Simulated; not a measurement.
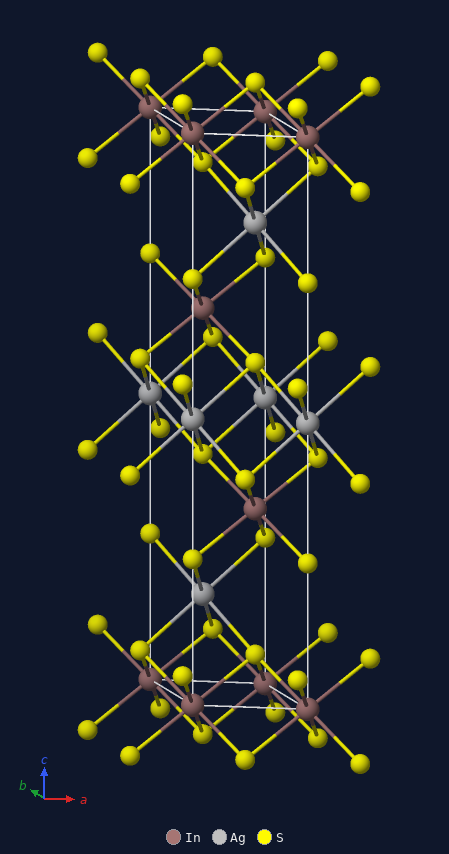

We look at a ball-and-stick model of the crystal slightly off an axis. Lines trace the edges of the conventional unit cell. Some atoms of the next cells are drawn as well.

InAgS2, α-NaFeO₂ type, space group R-3m (No. 166), a = 3.820 Å, b = 3.820 Å, c = 19.334 Å, α = 90.00°, β = 90.00°, γ = 120.00°. The structure was taken from a structure as deposited in the Crystallography Open Database. Earlier steps of the study may have refined or changed the cell and positions. It went into a calculation with the program.

This one geometry was computed with an electronic-structure code (DFT, plane waves, PAW) at four levels of theory: PBE with spin-orbit coupling, PBEsol, r2SCAN and PBE.

> Which level gives the highest pressure at this volume, and what does that say about its equilibrium volume?

Highest: PBE with spin-orbit coupling (0.0 GPa) and PBE (0.0 GPa), which points to the largest equilibrium volume. Lowest, with the smallest volume: PBEsol (-4.1 GPa). Levels within 0.5 GPa of each other can't be told apart.

> How does the band gap change with the level of theory?

PBEsol: a gap of 0.06 eV, indirect; PBE with spin-orbit coupling: a gap of 0.11 eV, indirect; PBE: a gap of 0.11 eV, indirect; r2SCAN: a gap of 0.36 eV, indirect.

> Collect the results in a table.

| level | cutoff (eV) | k-mesh of the run's cell | gap (eV) | pressure (GPa) |
| --- | --- | --- | --- | --- |
| PBE with spin-orbit coupling | 420 | 12×12×12 | 0.11 | 0.0 |
| PBEsol | 420 | 12×12×12 | 0.06 | -4.1 |
| r2SCAN | 500 | 12×12×12 | 0.36 | -1.9 |
| PBE | 420 | 12×12×12 | 0.11 | 0.0 |

Gaps are taken on the k-mesh or band path of each run.

Wall times with 4 atoms in the input: PBE single point, 59 s; PBEsol single point, 60 s; r2SCAN single point, 86 s; PBE single point with spin-orbit coupling, 1.9 min. They ran on one thread (processor not recorded). Launch command: `dft run input.yaml --threads 1 --pin off --max-ram 2560MiB --backend cpu --events-out ev --progress --plain --runs-dir out`. This isn't a like-for-like benchmark. The program was a development build.
